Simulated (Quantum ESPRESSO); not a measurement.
Run report: PbS, phonon bands calculation (part 1 of 2)

The run: phonon bands calculation of PbS (Fm-3m, 2 atoms in the cell). Method and program: Kohn-Sham DFT of a periodic cell, PBEsol, PseudoDojo 0.4.1 SR PBEsol standard, no spin polarisation (Quantum ESPRESSO 7.5).

The structure derives from an entry of the Crystallography Open Database.

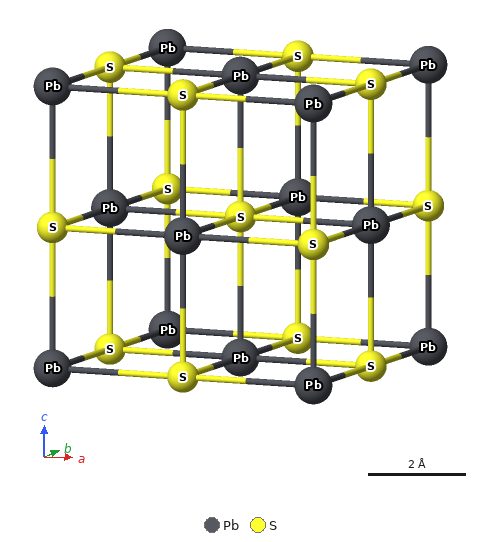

*The structure (ball-and-stick view of the cell 4 times as large as that of the calculation, set on its symmetry axes, seen slightly off an axis).*

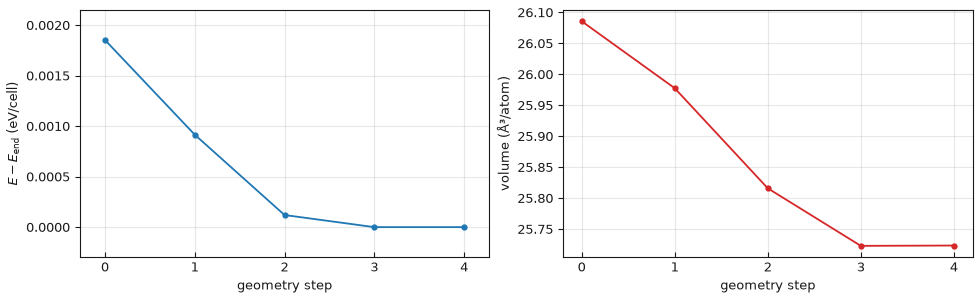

*Progress of the relaxation, step by step (steps are counted from 0).*

No atom moves by more than 0.005 Å relative to the cell. Cell: a = b = c 5.931 → 5.904 Å (−0.5 %). Volume −1.4 %. Among the contacts that change: Pb1–S2 2.966 → 2.952 Å. The space group stays Fm-3m (No. 225). Over 4 geometry steps the energy falls by 1.9 meV per cell of the calculation. All forces vanish by symmetry, so only the cell relaxes. (Atoms are counted from 1 in the order of the input.)

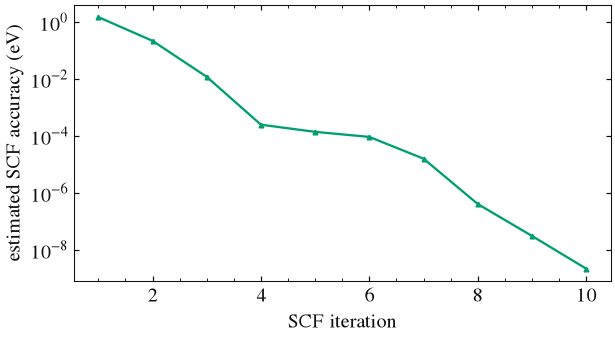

*Convergence of the self-consistent field: estimated SCF accuracy against the iteration.*

The field takes 10 iterations in all.

The input and output of the run follow.

Input:
```
&CONTROL
  calculation = 'scf'
  prefix = 'pwscf'
  outdir = './tmp'
  pseudo_dir = './pseudo'
  tprnfor = .true.
  tstress = .true.
  disk_io = 'low'
/
&SYSTEM
  ibrav = 0
  nat = 2
  ntyp = 2
  ecutwfc = 56
  nbnd = 16
  occupations = 'smearing'
  smearing = 'fd'
  degauss = 0.00367493
/
&ELECTRONS
  conv_thr = 4d-10
  electron_maxstep = 120
  mixing_beta = 0.5
/
ATOMIC_SPECIES
Pb   207.2000 Pb.upf
S     32.0600 S.upf
CELL_PARAMETERS angstrom
   0.0000000000    2.9657500000    2.9657500000
   2.9657500000    0.0000000000    2.9657500000
   2.9657500000    2.9657500000    0.0000000000
ATOMIC_POSITIONS crystal
Pb     0.0000000000    0.0000000000    0.0000000000
S      0.5000000000    0.5000000000    0.5000000000
K_POINTS automatic
6 6 6 1 1 1
```

File relax.in:
```
&CONTROL
  calculation = 'vc-relax'
  prefix = 'pwscf'
  outdir = './tmp'
  pseudo_dir = './pseudo'
  tprnfor = .true.
  tstress = .true.
  disk_io = 'low'
  nstep = 40
  forc_conv_thr = 0.0001
  etot_conv_thr = 1d-06
/
&SYSTEM
  ibrav = 0
  nat = 2
  ntyp = 2
  ecutwfc = 56
  nbnd = 16
  occupations = 'smearing'
  smearing = 'fd'
  degauss = 0.00367493
/
&ELECTRONS
  conv_thr = 4d-10
  electron_maxstep = 120
  mixing_beta = 0.5
/
&IONS
  ion_dynamics = 'bfgs'
/
&CELL
  cell_dynamics = 'bfgs'
  press = 0
  press_conv_thr = 0.2
/
ATOMIC_SPECIES
Pb   207.2000 Pb.upf
S     32.0600 S.upf
CELL_PARAMETERS angstrom
   0.0000000000    2.9657500000    2.9657500000
   2.9657500000    0.0000000000    2.9657500000
   2.9657500000    2.9657500000    0.0000000000
ATOMIC_POSITIONS crystal
Pb     0.0000000000    0.0000000000    0.0000000000
S      0.5000000000    0.5000000000    0.5000000000
K_POINTS automatic
6 6 6 1 1 1
```

File scf2.in:
```
&CONTROL
  calculation = 'scf'
  prefix = 'pwscf'
  outdir = './tmp'
  pseudo_dir = './pseudo'
  tprnfor = .true.
  tstress = .true.
  disk_io = 'low'
/
&SYSTEM
  ibrav = 0
  nat = 2
  ntyp = 2
  ecutwfc = 56
  nbnd = 16
  occupations = 'fixed'
/
&ELECTRONS
  conv_thr = 1d-13
  electron_maxstep = 120
  mixing_beta = 0.5
  startingpot = 'file'
  startingwfc = 'file'
/
ATOMIC_SPECIES
Pb   207.2000 Pb.upf
S     32.0600 S.upf
CELL_PARAMETERS angstrom
   0.0000000000    2.9519550625    2.9519550625
   2.9519550625    0.0000000000    2.9519550625
   2.9519550625    2.9519550625    0.0000000000
ATOMIC_POSITIONS crystal
Pb     0.0000000000    0.0000000000    0.0000000000
S      0.5000000000    0.5000000000    0.5000000000
K_POINTS automatic
6 6 6 1 1 1
```

File ph.in:
```
phonon_bands of PbS
&INPUTPH
  prefix = 'pwscf'
  outdir = './tmp'
  tr2_ph = 1d-16
  fildyn = 'dyn'
  niter_ph = 60
  alpha_mix(1) = 0.7
  epsil = .true.
  ldisp = .true.
  nq1 = 2
  nq2 = 2
  nq3 = 2
/
```

File q2r.in:
```
&INPUT
  fildyn = 'dyn'
  zasr = 'crystal'
  flfrc = 'fc'
/
```

File matdyn.in:
```
&INPUT
  asr = 'crystal'
  flfrc = 'fc'
  flfrq = 'freq'
  q_in_cryst_coord = .true.
  flvec = ' '
/
80
 0.0000000000  0.0000000000  0.0000000000
 0.0454545455  0.0000000000  0.0454545455
 0.0909090909  0.0000000000  0.0909090909
 0.1363636364  0.0000000000  0.1363636364
 0.1818181818  0.0000000000  0.1818181818
 0.2272727273  0.0000000000  0.2272727273
 0.2727272727  0.0000000000  0.2727272727
 0.3181818182  0.0000000000  0.3181818182
 0.3636363636  0.0000000000  0.3636363636
 0.4090909091  0.0000000000  0.4090909091
 0.4545454545  0.0000000000  0.4545454545
 0.5000000000  0.0000000000  0.5000000000
 0.5000000000  0.0500000000  0.5500000000
 0.5000000000  0.1000000000  0.6000000000
 0.5000000000  0.1500000000  0.6500000000
 0.5000000000  0.2000000000  0.7000000000
 0.5000000000  0.2500000000  0.7500000000
 0.4687500000  0.2812500000  0.7500000000
 0.4375000000  0.3125000000  0.7500000000
 0.4062500000  0.3437500000  0.7500000000
 0.3750000000  0.3750000000  0.7500000000
 0.3461538462  0.3461538462  0.6923076923
 0.3173076923  0.3173076923  0.6346153846
 0.2884615385  0.2884615385  0.5769230769
 0.2596153846  0.2596153846  0.5192307692
 0.2307692308  0.2307692308  0.4615384615
 0.2019230769  0.2019230769  0.4038461538
 0.1730769231  0.1730769231  0.3461538462
 0.1442307692  0.1442307692  0.2884615385
 0.1153846154  0.1153846154  0.2307692308
 0.0865384615  0.0865384615  0.1730769231
 0.0576923077  0.0576923077  0.1153846154
 0.0288461538  0.0288461538  0.0576923077
 0.0000000000  0.0000000000  0.0000000000
 0.0454545455  0.0454545455  0.0454545455
 0.0909090909  0.0909090909  0.0909090909
 0.1363636364  0.1363636364  0.1363636364
 0.1818181818  0.1818181818  0.1818181818
 0.2272727273  0.2272727273  0.2272727273
 0.2727272727  0.2727272727  0.2727272727
 0.3181818182  0.3181818182  0.3181818182
 0.3636363636  0.3636363636  0.3636363636
 0.4090909091  0.4090909091  0.4090909091
 0.4545454545  0.4545454545  0.4545454545
 0.5000000000  0.5000000000  0.5000000000
 0.5178571429  0.4642857143  0.5178571429
 0.5357142857  0.4285714286  0.5357142857
 0.5535714286  0.3928571429  0.5535714286
 0.5714285714  0.3571428571  0.5714285714
 0.5892857143  0.3214285714  0.5892857143
 0.6071428571  0.2857142857  0.6071428571
 0.6250000000  0.2500000000  0.6250000000
 0.5937500000  0.2500000000  0.6562500000
 0.5625000000  0.2500000000  0.6875000000
 0.5312500000  0.2500000000  0.7187500000
 0.5000000000  0.2500000000  0.7500000000
 0.5000000000  0.2750000000  0.7250000000
 0.5000000000  0.3000000000  0.7000000000
 0.5000000000  0.3250000000  0.6750000000
 0.5000000000  0.3500000000  0.6500000000
 0.5000000000  0.3750000000  0.6250000000
 0.5000000000  0.4000000000  0.6000000000
 0.5000000000  0.4250000000  0.5750000000
 0.5000000000  0.4500000000  0.5500000000
 0.5000000000  0.4750000000  0.5250000000
 0.5000000000  0.5000000000  0.5000000000
 0.4861111111  0.4861111111  0.5277777778
 0.4722222222  0.4722222222  0.5555555556
 0.4583333333  0.4583333333  0.5833333333
 0.4444444444  0.4444444444  0.6111111111
 0.4305555556  0.4305555556  0.6388888889
 0.4166666667  0.4166666667  0.6666666667
 0.4027777778  0.4027777778  0.6944444444
 0.3888888889  0.3888888889  0.7222222222
 0.3750000000  0.3750000000  0.7500000000
 0.6250000000  0.2500000000  0.6250000000
 0.5937500000  0.1875000000  0.5937500000
 0.5625000000  0.1250000000  0.5625000000
 0.5312500000  0.0625000000  0.5312500000
 0.5000000000  0.0000000000  0.5000000000
```

File matdyn_dos.in:
```
&INPUT
  asr = 'crystal'
  flfrc = 'fc'
  dos = .true.
  fldos = 'phdos'
  nk1 = 9
  nk2 = 9
  nk3 = 9
  deltaE = 1
  flvec = ' '
  flfrq = ' '
/
```

Run as:
```bash
OMP_NUM_THREADS=1 pw.x -in pw.in > pw.out
OMP_NUM_THREADS=1 pw.x -in relax.in > relax.out
OMP_NUM_THREADS=1 pw.x -in scf2.in > scf2.out
OMP_NUM_THREADS=1 ph.x -in ph.in > ph.out
OMP_NUM_THREADS=1 q2r.x -in q2r.in > q2r.out
OMP_NUM_THREADS=1 matdyn.x -in matdyn.in > matdyn.out
OMP_NUM_THREADS=1 matdyn.x -in matdyn_dos.in > matdyn_dos.out
```

What the program printed:
```
This program is part of the open-source Quantum ESPRESSO suite
     for quantum simulation of materials; please cite
         "P. Giannozzi et al., J. Phys.:Condens. Matter 21 395502 (2009);
         "P. Giannozzi et al., J. Phys.:Condens. Matter 29 465901 (2017);
         "P. Giannozzi et al., J. Chem. Phys. 152 154105 (2020);
          URL
     in publications or presentations arising from this work. More details at

     Message from routine setup:
     using ibrav=0 with symmetry is DISCOURAGED, use correct ibrav instead

     G-vector sticks info
     --------------------
     sticks:   dense  smooth     PW     G-vecs:    dense   smooth      PW
     Sum         955     955    301                19891    19891    3383

     Using Slab Decomposition

     bravais-lattice index     =            0
     lattice parameter (alat)  =       7.9259  a.u.
     unit-cell volume          =     352.0710 (a.u.)^3
     number of atoms/cell      =            2
     number of atomic types    =            2
     number of electrons       =        20.00
     number of Kohn-Sham states=           16
     kinetic-energy cutoff     =      56.0000  Ry
     charge density cutoff     =     224.0000  Ry
     scf convergence threshold =      4.0E-10
     mixing beta               =       0.5000
     number of iterations used =            8  plain     mixing
     Exchange-correlation= PBESOL
                           (   1   4  10   8   0   0   0)

     celldm(1)=   7.925897  celldm(2)=   0.000000  celldm(3)=   0.000000
     celldm(4)=   0.000000  celldm(5)=   0.000000  celldm(6)=   0.000000

     crystal axes: (cart. coord. in units of alat)
               a(1) = (   0.000000   0.707107   0.707107 )
               a(2) = (   0.707107   0.000000   0.707107 )
               a(3) = (   0.707107   0.707107   0.000000 )

     reciprocal axes: (cart. coord. in units 2 pi/alat)
               b(1) = ( -0.707107  0.707107  0.707107 )
               b(2) = (  0.707107 -0.707107  0.707107 )
               b(3) = (  0.707107  0.707107 -0.707107 )

     PseudoPot. # 1 for Pb read from file:
     Pb.upf
     Pseudo is Norm-conserving + core correction, Zval = 14.0
     Generated using ONCVPSP code by D. R. Hamann
     Using radial grid of 1678 points,  6 beta functions with:
                l(1) =   0
                l(2) =   0
                l(3) =   1
                l(4) =   1
                l(5) =   2
                l(6) =   2

     PseudoPot. # 2 for S  read from file:
     S.upf
     Pseudo is Norm-conserving + core correction, Zval =  6.0
     Generated using ONCVPSP code by D. R. Hamann
     Using radial grid of 1146 points,  6 beta functions with:
                l(1) =   0
                l(2) =   0
                l(3) =   1
                l(4) =   1
                l(5) =   2
                l(6) =   2

     atomic species   valence    mass     pseudopotential
     Pb               14.00   207.20000     Pb( 1.00)
     S                 6.00    32.06000     S ( 1.00)

     48 Sym. Ops., with inversion, found

   Cartesian axes

     site n.     atom                  positions (alat units)
         1        Pb     tau(   1) = (   0.0000000   0.0000000   0.0000000  )
         2        S      tau(   2) = (   0.7071068   0.7071068   0.7071068  )

     number of k points=    28  Fermi-Dirac smearing, width (Ry)=  0.0037
                       cart. coord. in units 2pi/alat
        k(    1) = (   0.0589256   0.0589256   0.0589256), wk =   0.0185185
        k(    2) = (   0.1767767   0.1767767  -0.0589256), wk =   0.0555556
        k(    3) = (   0.2946278   0.2946278  -0.1767767), wk =   0.0555556
        k(    4) = (  -0.2946278  -0.2946278   0.4124790), wk =   0.0555556
        k(    5) = (  -0.1767767  -0.1767767   0.2946278), wk =   0.0555556
        k(    6) = (  -0.0589256  -0.0589256   0.1767767), wk =   0.0555556
        k(    7) = (   0.2946278   0.0589256   0.0589256), wk =   0.0555556
        k(    8) = (   0.4124790   0.1767767  -0.0589256), wk =   0.1111111
        k(    9) = (  -0.1767767  -0.4124790   0.5303301), wk =   0.1111111
        k(   10) = (  -0.0589256  -0.2946278   0.4124790), wk =   0.1111111
        k(   11) = (   0.0589256  -0.1767767   0.2946278), wk =   0.1111111
        k(   12) = (   0.5303301   0.0589256   0.0589256), wk =   0.0555556
        k(   13) = (  -0.0589256  -0.5303301   0.6481812), wk =   0.1111111
        k(   14) = (   0.0589256  -0.4124790   0.5303301), wk =   0.1111111
        k(   15) = (   0.1767767  -0.2946278   0.4124790), wk =   0.1111111
        k(   16) = (  -0.6481812   0.0589256   0.0589256), wk =   0.0555556
        k(   17) = (  -0.5303301   0.1767767  -0.0589256), wk =   0.1111111
        k(   18) = (  -0.4124790   0.0589256   0.0589256), wk =   0.0555556
        k(   19) = (   0.1767767   0.1767767   0.1767767), wk =   0.0185185
        k(   20) = (   0.2946278   0.2946278   0.0589256), wk =   0.0555556
        k(   21) = (  -0.2946278  -0.2946278   0.6481812), wk =   0.0555556
        k(   22) = (  -0.1767767  -0.1767767   0.5303301), wk =   0.0555556
        k(   23) = (   0.4124790   0.1767767   0.1767767), wk =   0.0555556
        k(   24) = (  -0.1767767  -0.4124790   0.7660323), wk =   0.1111111
        k(   25) = (  -0.0589256  -0.2946278   0.6481812), wk =   0.1111111
        k(   26) = (  -0.7660323   0.1767767   0.1767767), wk =   0.0555556
        k(   27) = (   0.2946278   0.2946278   0.2946278), wk =   0.0185185
        k(   28) = (  -0.2946278  -0.2946278   0.8838835), wk =   0.0555556

     Dense  grid:    19891 G-vectors     FFT dimensions: (  40,  40,  40)

     Initial potential from superposition of free atoms

     starting charge      19.9980, renormalised to      20.0000
     Starting wfcs are   13 randomized atomic wfcs +    3 random wfcs

     Self-consistent Calculation

     iteration #  1     ecut=    56.00 Ry     beta= 0.50
     Davidson diagonalization with overlap
     ethr =  1.00E-02,  avg # of iterations =  5.5

     Threshold (ethr) on eigenvalues was too large:
     Diagonalizing with lowered threshold

     Davidson diagonalization with overlap
     ethr =  5.63E-04,  avg # of iterations =  1.8

     total energy              =    -162.61920518 Ry
     estimated scf accuracy    <       0.10966764 Ry

     iteration #  2     ecut=    56.00 Ry     beta= 0.50
     Davidson diagonalization with overlap
     ethr =  5.48E-04,  avg # of iterations =  2.6

     total energy              =    -162.64898642 Ry
     estimated scf accuracy    <       0.01602632 Ry

     iteration #  3     ecut=    56.00 Ry     beta= 0.50
     Davidson diagonalization with overlap
     ethr =  8.01E-05,  avg # of iterations =  4.6

     total energy              =    -162.65185808 Ry
     estimated scf accuracy    <       0.00087483 Ry

     iteration #  4     ecut=    56.00 Ry     beta= 0.50
     Davidson diagonalization with overlap
     ethr =  4.37E-06,  avg # of iterations =  5.9

     total energy              =    -162.65191661 Ry
     estimated scf accuracy    <       0.00001851 Ry
```

The Quantum ESPRESSO run behind this took 22 min on one thread of Intel Xeon Platinum 8375C (Ice Lake). The host was shared with other jobs, which can slow a run.
